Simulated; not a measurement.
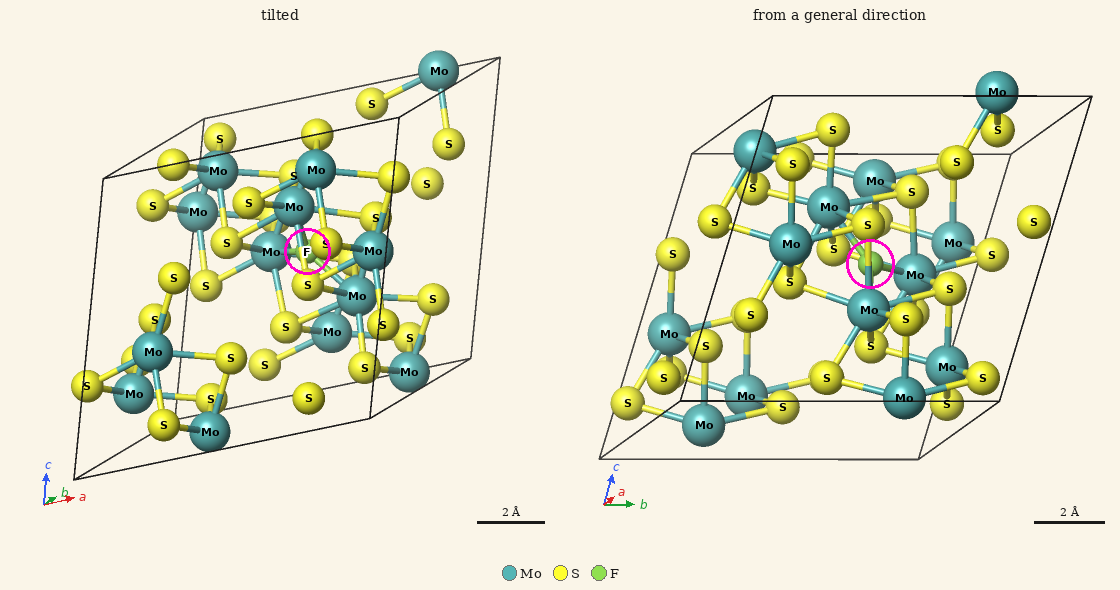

We look at a ball-and-stick model of the crystal slightly off an axis and from a general direction. The lines enclose the supercell; boundary atoms appear with their images. The host is MoS$_{2}$, in a cell of 36 sites, and the cell carries a charge of -1. A ring marks the defect's site.

> Spot the defect.

An interstitial fluorine atom. It is bonded to three Mo in a trigonal planar arrangement at about 2.0 Å. Some metal-metal contacts may not be counted.

The atoms were relaxed in the host's cell with the program, DFT PBE+D3(BJ), scalar-relativistic, plane waves, PAW.

Run time: the PBE+D3(BJ) relaxation behind this (37 atoms in its input) needed 31 s on 4 threads of AMD EPYC 9R45 (Zen 5), with a peak memory of 2.7 GiB. The machine was shared, so the time is rough. The program was a development build.
